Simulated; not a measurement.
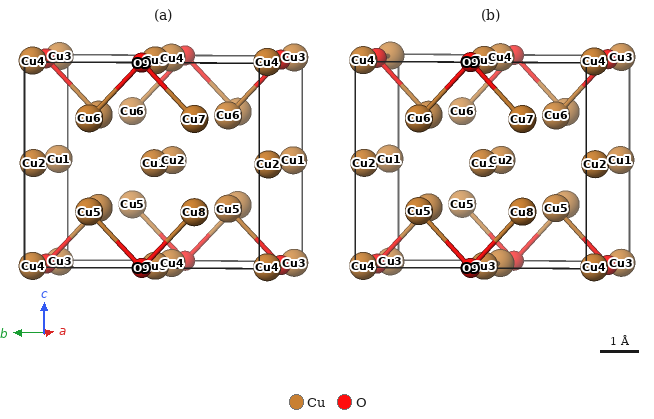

The structure of solid Cu8O (set up in Cmmm) before (left) and after (right) a relaxation, at one scale.

A ball-and-stick model of the conventional cell (2 times the calculation's cell), seen from a free direction. Lengths and directions refer to the drawn axes.

The calculation used an electronic-structure code, DFT r2SCAN+U, scalar-relativistic, plane waves, PAW. Settings: plane-wave cutoff 500 eV; k-point mesh 8 × 8 × 8; occupations gaussian; smearing width 0.1 eV; U Cu 4.0 eV; no spin polarisation; cell and atoms relaxed; force threshold 0.005 eV/Å; at most 80 steps.

Question: Summarise the run.

Answer: The run was cut off at its time limit before the program reported convergence, but its last step already meets the force threshold: the largest component is 0.0015 eV/Å against 0.005 eV/Å. The pressure is within 0.01 GPa of its target. The largest moves relative to the cell, 0.013 Å, are those of Cu1 and Cu2. Cu1 goes along +a. O stays in place. The volume changes by −1.3 %, with a 6.176 → 6.181 Å (+0.1 %), b 6.319 → 6.219 Å (−1.6 %), c 5.437 → 5.449 Å (+0.2 %). Near-neighbour distances that change, for instance: Cu1–Cu5 2.506 → 2.477 Å, Cu1–Cu2 2.620 → 2.596 Å, Cu3–Cu4 2.324 → 2.307 Å, Cu5–Cu6 2.470 → 2.453 Å. The space group stays Cmmm (No. 65). After 4 geometry steps the energy has fallen by 2.0 meV per atom. The largest force component goes from 0.24 to 0.0015 eV/Å. The pressure goes from −1.68 to 0.00 GPa. Cost: 8.9 min on 2 threads of Arm Neoverse V2, with other jobs on the host, peak memory 1.9 GiB.

Limits of the set-up: without a dispersion correction the spacing of layers or molecules that only dispersion holds together is unreliable.
